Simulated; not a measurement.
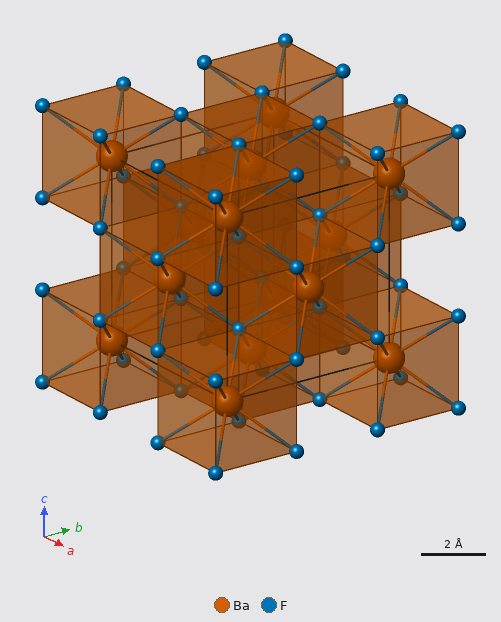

Figure 1. The structure (polyhedral view of the cell 4 times as large as that of the calculation, set on its symmetry axes, seen at an oblique angle; polyhedra are completed across the faces of the cell).

# Phonon calculation of BaF$_{2}$

The run: phonon calculation of BaF$_{2}$ (Fm-3m, 3 atoms in the cell). Method and program: DFT, r2SCAN, PAW with the program's default frozen-core files, scalar-relativistic; harmonic phonons by finite displacements, no spin polarisation.

The structure derives from an entry of the Crystallography Open Database. It belongs to a series of runs on one base structure; here: zone-centre phonons by PAW under -2 GPa.

### The input
```yaml
crystal:
  lattice:
    - [3.13464860372, 3.13464860372, 0.0]
    - [-3.13464860372, 3.13464860372, 0.0]
    - [0.0, 3.13464860372, 3.13464860372]
  atoms:
    - { symbol: Ba, position: [0.0, 0.0, 0.0] }
    - { symbol: F, position: [0.25, 0.75, 0.5] }
    - { symbol: F, position: [0.75, 0.25, 0.5] }
kpoints:
  mp_grid: { grid: [6, 6, 6] }
scf:
  occupations: { method: fixed }
hamiltonian:
  xc: r2scan
  pseudopotentials: { kind: paw }
phonons:
  supercell: [1, 1, 1]
```

Run as:
```bash
dft run input.yaml --threads 1 --pin off --max-ram 3072MiB --backend cpu --events-out ev --progress --plain --runs-dir out
```

### The program's output
```
Engine: dft, x86_64-unknown-linux-gnu
Pseudopotentials: kind: paw
Pseudopotential: Ba, paw, valence charge 10, recommended cutoff 500 eV (meta_gga), Ba.paw
Pseudopotential: F, paw, valence charge 7, recommended cutoff 500 eV (meta_gga), F.paw
Functional definition: r2SCAN
  parameter k0 = 0.174
  parameter k1 = 0.065
  parameter a1 = 4.9479
  exchange = r2scan_x(k0 = k0, k1 = k1, a1 = a1)
  correlation = r2scan_c
Crystal: 3 atoms, lattice volume = 61.602 Å³
Basis set: ecut = 500 eV, 1471 PW (Γ), exchange–correlation on 288×288×288 points (512 copies of the dense FFT grid, shifted against one another)
Bands: 16, of which v1, the nominal top of the filled ones, is band 12 counted from 1 (11 counted from 0)
Symmetry: 48 space group operations
k-points: 16 of 216
Non-local potential: Ba, projectors of the file, l = 0: 3, l = 1: 2, l = 2: 2, l = 3: 2
Non-local potential: F, projectors of the file, l = 0: 2, l = 1: 2, l = 2: 1
PAW form: soft (Blöchl's): semilocal exchange-correlation on the pseudo side does not see the compensation charge
PAW frozen core: Ba, regenerated for the run's functional (the file was generated under x = pbe(κ = 0.804, μ = 0.2195149727645171), c = pbe(β = 0.06672455060314922))
PAW frozen core: F, regenerated for the run's functional (the file was generated under x = pbe(κ = 0.804, μ = 0.2195149727645171), c = pbe(β = 0.06672455060314922))
PAW one-centre angular grid: Ba, 302 points (default); XC on 160 Gauss nodes
PAW one-centre angular grid: F, 302 points (default); XC on 160 Gauss nodes
Initial density: superposition of atomic densities (neutral atoms: chi_scale 0, normalization atom), corrected by the library's trained network
Initial wavefunctions: pseudopotential atomic-orbital guess
Functional: x = r2scan, c = r2scan; τ floored in thin density (d = 2e-4 eV/Å³)
SCF iter   1: F=—  HF=-7590.626826 eV  |F-HF|=—  |Δ(HF+E_count)|=         —  Δρ=9.06e-3  dr2=5.48e-2  dr2_τ=6.06e-2  ethr=1.77e-3  ⟨swp⟩=5.0  Hψ=1353  notcnv=0  defer=23
preconditioner: auto → none  [insulator: Δε(μ)=7.618 eV  Ē_g=17.748 eV  n_scr=14 (ndim 8)  ℏωp=23.2 eV  f_vac=0.141  ε∞_Penn≈2.7]
SCF iter   2: F=—  HF=-7590.710350 eV  |F-HF|=—  |Δ(HF+E_count)|=   8.35e-2  Δρ=6.73e-3  dr2=1.06e-2  dr2_τ=2.44e-3  ethr=2.28e-4  ⟨swp⟩=2.9  Hψ=645  notcnv=0  defer=26
SCF iter   3: F=—  HF=-7590.707725 eV  |F-HF|=—  |Δ(HF+E_count)|=   2.62e-3  Δρ=1.65e-3  dr2=7.51e-4  dr2_τ=1.58e-4  ethr=4.41e-5  ⟨swp⟩=2.6  Hψ=468  notcnv=0  defer=28
SCF iter   4: F=—  HF=-7590.707628 eV  |F-HF|=—  |Δ(HF+E_count)|=   9.62e-5  Δρ=3.37e-4  dr2=2.11e-5  dr2_τ=5.32e-6  ethr=3.13e-6  ⟨swp⟩=2.8  Hψ=454  notcnv=0  defer=28
SCF iter   5: F=—  HF=-7590.707638 eV  |F-HF|=—  |Δ(HF+E_count)|=   9.90e-6  Δρ=2.61e-5  dr2=2.40e-7  dr2_τ=3.86e-8  ethr=8.80e-8  ⟨swp⟩=2.0  Hψ=448  notcnv=0  defer=26
SCF iter   6: F=—  HF=-7590.707635 eV  |F-HF|=—  |Δ(HF+E_count)|=   3.43e-6  Δρ=3.69e-6  dr2=4.66e-9  dr2_τ=5.46e-10  ethr=9.99e-10  ⟨swp⟩=2.9  Hψ=529  notcnv=0  defer=13
SCF iter   7: F=—  HF=-7590.707635 eV  |F-HF|=—  |Δ(HF+E_count)|=  6.48e-10  Δρ=7.33e-7  dr2=2.54e-10  dr2_τ=1.94e-11  ethr=1.94e-11  ⟨swp⟩=2.1  Hψ=429  notcnv=0  defer=13
SCF iter   8: F=-7590.707635 eV  HF=-7590.707635 eV  |F-HF|=1.82e-12  |Δ(HF+E_count)|=  3.64e-12  Δρ=1.16e-7  dr2=6.27e-12  dr2_τ=3.69e-13  ethr=1.00e-12  ⟨swp⟩=8.1  Hψ=1612  notcnv=0
SCF 1 converged in 8 iterations: F = -7590.707635 eV  dr2 = 6.27e-12
  greatest PAW one-centre occupation: 0.949 electrons in one spin orbital (limit 2), on the Ba atom at site 0 (counted from 0), in its partial waves of l = 0
Initial density: handed on by an earlier stage of this run
Initial wavefunctions: those handed on with the density
iter 1 solved again at ethr=1.00e-12 eV; its pass at ethr=3.10e-3 eV (dr2=5.42e-12 eV) is discarded
SCF iter   1: F=—  HF=-7590.707635 eV  |F-HF|=—  |Δ(HF+E_count)|=         —  Δρ=1.16e-7  dr2=6.26e-12  dr2_τ=3.70e-13  ethr=1.00e-12  ⟨swp⟩=1.0  Hψ=1152  notcnv=0
preconditioner: auto → none  [insulator: Δε(μ)=7.277 eV  Ē_g=17.521 eV  n_scr=14 (ndim 8)  ℏωp=23.2 eV  f_vac=0.145  ε∞_Penn≈2.7]
SCF iter   2: F=-7590.707635 eV  HF=-7590.707635 eV  |F-HF|=7.28e-12  |Δ(HF+E_count)|=  1.82e-12  Δρ=6.45e-8  dr2=1.43e-12  dr2_τ=2.35e-13  ethr=1.00e-12  ⟨swp⟩=4.0  Hψ=876  notcnv=0
SCF 2 converged in 2 iterations: F = -7590.707635 eV  dr2 = 1.43e-12
Symmetry: 8 space group operations
k-points: 30 of 216 (time reversal used)
iter 1 solved again at ethr=1.12e-8 eV; its pass at ethr=3.10e-3 eV (dr2=2.69e-6 eV) is discarded
SCF iter   1: F=—  HF=-7590.707621 eV  |F-HF|=—  |Δ(HF+E_count)|=         —  Δρ=5.34e-5  dr2=1.63e-6  dr2_τ=1.72e-7  ethr=1.12e-8  ⟨swp⟩=3.2  Hψ=2886  notcnv=0  defer=33
preconditioner: auto → none  [insulator: Δε(μ)=7.277 eV  Ē_g=17.521 eV  n_scr=14 (ndim 8)  ℏωp=23.2 eV  f_vac=0.144  ε∞_Penn≈2.7]
SCF iter   2: F=—  HF=-7590.707625 eV  |F-HF|=—  |Δ(HF+E_count)|=   4.28e-6  Δρ=2.39e-5  dr2=2.51e-7  dr2_τ=1.37e-8  ethr=6.77e-9  ⟨swp⟩=2.0  Hψ=786  notcnv=0  defer=34
SCF iter   3: F=—  HF=-7590.707625 eV  |F-HF|=—  |Δ(HF+E_count)|=   2.02e-7  Δρ=5.52e-6  dr2=8.34e-9  dr2_τ=8.76e-10  ethr=1.04e-9  ⟨swp⟩=2.0  Hψ=679  notcnv=0  defer=34
SCF iter   4: F=—  HF=-7590.707625 eV  |F-HF|=—  |Δ(HF+E_count)|=   1.54e-8  Δρ=7.43e-7  dr2=2.53e-10  dr2_τ=3.36e-11  ethr=3.48e-11  ⟨swp⟩=2.0  Hψ=803  notcnv=0  defer=34
SCF iter   5: F=—  HF=-7590.707625 eV  |F-HF|=—  |Δ(HF+E_count)|=  3.80e-10  Δρ=4.00e-7  dr2=6.28e-11  dr2_τ=5.38e-12  ethr=1.05e-12  ⟨swp⟩=2.0  Hψ=840  notcnv=0  defer=34
SCF iter   6: F=-7590.707625 eV  HF=-7590.707625 eV  |F-HF|=9.09e-13  |Δ(HF+E_count)|=  1.36e-11  Δρ=8.68e-8  dr2=1.94e-12  dr2_τ=5.67e-13  ethr=1.00e-12  ⟨swp⟩=4.2  Hψ=2306  notcnv=0
SCF 3 converged in 6 iterations: F = -7590.707625 eV  dr2 = 1.94e-12
Symmetry: 4 space group operations
k-points: 46 of 216 (time reversal used)
iter 1 solved again at ethr=3.03e-9 eV; its pass at ethr=3.10e-3 eV (dr2=7.27e-7 eV) is discarded
SCF iter   1: F=—  HF=-7590.707624 eV  |F-HF|=—  |Δ(HF+E_count)|=         —  Δρ=3.88e-5  dr2=8.94e-7  dr2_τ=9.32e-8  ethr=3.03e-9  ⟨swp⟩=3.0  Hψ=4116  notcnv=0  defer=49
SCF iter   2: F=—  HF=-7590.707627 eV  |F-HF|=—  |Δ(HF+E_count)|=   2.51e-6  Δρ=1.80e-5  dr2=1.23e-7  dr2_τ=7.67e-9  ethr=3.03e-9  ⟨swp⟩=2.0  Hψ=1242  notcnv=0  defer=54
SCF iter   3: F=—  HF=-7590.707627 eV  |F-HF|=—  |Δ(HF+E_count)|=   1.10e-7  Δρ=3.71e-6  dr2=4.53e-9  dr2_τ=7.25e-10  ethr=5.13e-10  ⟨swp⟩=2.0  Hψ=1012  notcnv=0  defer=54
SCF iter   4: F=—  HF=-7590.707627 eV  |F-HF|=—  |Δ(HF+E_count)|=   9.24e-9  Δρ=5.47e-7  dr2=1.13e-10  dr2_τ=1.71e-11  ethr=1.89e-11  ⟨swp⟩=2.0  Hψ=1235  notcnv=0  defer=54
SCF iter   5: F=—  HF=-7590.707627 eV  |F-HF|=—  |Δ(HF+E_count)|=  2.31e-10  Δρ=2.79e-7  dr2=3.14e-11  dr2_τ=2.67e-12  ethr=1.00e-12  ⟨swp⟩=6.0  Hψ=3604  notcnv=0
SCF iter   6: F=-7590.707627 eV  HF=-7590.707627 eV  |F-HF|=4.55e-12  |Δ(HF+E_count)|=  9.09e-13  Δρ=6.67e-8  dr2=1.36e-12  dr2_τ=2.89e-13  ethr=1.00e-12  ⟨swp⟩=4.9  Hψ=3351  notcnv=0
SCF 4 converged in 6 iterations: F = -7590.707627 eV  dr2 = 1.36e-12
SCF converged after 2 iterations
Free energy (F): -7590.707635 eV
Harris-Foulkes:  -7590.707635 eV  (|F-HF|=7.28e-12)
Internal energy: -7590.707635 eV  (E = F + TS)
E sigma→0 (E₀):  -7590.707635 eV
Fermi energy:    2.294986 eV
--- Per-component energies (eV) ---
  E_band       = -127.554859
  E_kinetic    = 585.869254
  E_local      = -1576.800247  (includes V_loc(G=0)·N_el)
  E_nonlocal   = 200.843207
  E_hartree    = 597.169488
  E_xc         = -317.630040
  E_vxc        = -383.172660  (∫ρ·V_xc dr)
  E_paw        = -5657.110310  (= ΣΔE_a)
  E_vpaw       = -173.423363  (= ΣTr[D̂ρ^β])
  E_aug_tail   = 0.002116  (compensation charges beyond the density's cutoff)
  E_vtau       = 24.787908  (kinetic-family band-sum trace: ∫τ·v_τ [+ j·A + Jᵃ·Aᵃ] dr)
  E_ewald      = -1423.058736
  E_core_change = 0.007633  (= ΣΔE_core)
  E_smearing   = -0.000000  (= −TS)
  E_closure    = 0.000000  (closes the sum)
  Σ components = -7590.707635   (vs F -7590.707635, Δ=0.00e0)
--- Forces (eV/Å), atoms counted from 1 ---
  atom   1  Ba    -0.00000000     0.00000000     0.00000000
  atom   2  F     -0.00000000     0.00000000     0.00000000
  atom   3  F     -0.00000000     0.00000000    -0.00000000
  max |Σ_I F_I| component: 2.20e-17 eV/Å
--- Band table (eV; the first three rows and the last of 16) ---
  k-point 0: bands = ["-21.3070", "-17.7254", "-17.6280", "-5.7260", "-5.7260", "-5.7260", "0.9496", "0.9496", "0.9496", "2.2301", "2.2301", "2.2301", "9.5716", "12.1561", "12.1561", "14.3559"]
  k-point 1: bands = ["-21.2377", "-17.7517", "-17.7131", "-5.8184", "-5.8184", "-5.6971", "1.1250", "1.1250", "1.2257", "1.8547", "2.2619", "2.2619", "10.2859", "11.8653", "12.4112", "13.7612"]
  k-point 2: bands = ["-21.0884", "-17.8937", "-17.8036", "-5.9933", "-5.9933", "-5.6327", "1.2068", "1.5476", "1.5476", "1.8359", "2.2392", "2.2392", "10.3606", "12.6212", "13.0686", "13.2343"]
  k-point 15: bands = ["-21.0275", "-17.9150", "-17.8764", "-6.0374", "-5.8461", "-5.8440", "1.2884", "1.6295", "1.7216", "2.0214", "2.0815", "2.1992", "10.4647", "12.4895", "12.7208", "13.0638"]
--- Phonons: 2 displaced members + reference (amplitude 0.0025 Å, Σ member SCF iterations 12) ---
  symmetry images taken by strict's conditions (phonons.symmetry_images: auto; settled by no image being taken that strict refuses)
  ASR residual: 2.462e-4 → 0.000e0 eV/Å²; symmetrization residual: 1.652e-4 eV/Å²
  largest component of a force at the reference: 1.5e-17 eV/Å
  ASR residual per site (eV/Å²): 2.46e-4 1.52e-4 1.52e-4
  Γ frequencies (cm⁻¹): 0.00 0.00 0.00 167.52 167.52 167.52 228.68 228.68 228.68
  density of states and harmonic sums: on the 17×17×20 q-mesh, interpolated from the force constants of a 1×1×1 supercell (no non-analytic term)
  largest difference from the sums on the solved wave vectors: F 6.11e-1 eV, S 8.69e-4 and C_V 2.58e-4 eV/K
  zero-point energy: 0.084813 eV/cell   skipped modes (ω ≤ 0): 3   left out of the sums: 5.77e-5 of the cell's modes: C_V's classical limit lies that fraction below 3 k_B per atom; for a crystal, a wire or a layer, F and S can be off by more, and a phonons.interpolated_qmesh denser along its periods is the remedy for the sampling
```

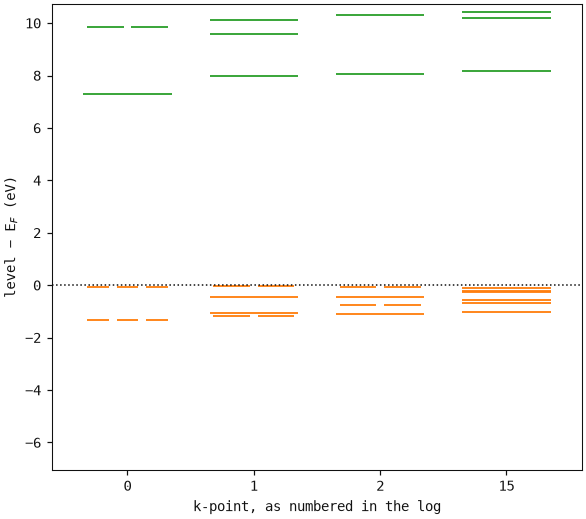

Figure 2. Kohn–Sham levels near the Fermi level (dotted) at the few k-points that the log prints; levels within 0.02 eV of each other stand side by side. Among these points the highest filled and lowest empty levels are 7.31 eV apart; the gap on the full mesh, 7.28 eV, has an edge at a point that isn't printed.

### Results in brief

```csv
quantity,value
outcome,converged
space group (tolerance 0.01 Å),Fm-3m (225)
electrons treated,24
free energy,−7590.7076 eV
Fermi energy,2.295 eV
gap on the k-point mesh,7.28 eV
largest force (length of the vector),under 0.001 eV/Å
hardware,"1 thread of Intel Xeon (Granite Rapids), 64 GiB of memory available, shared host"
wall time,39 s
peak memory,1.9 GiB
```
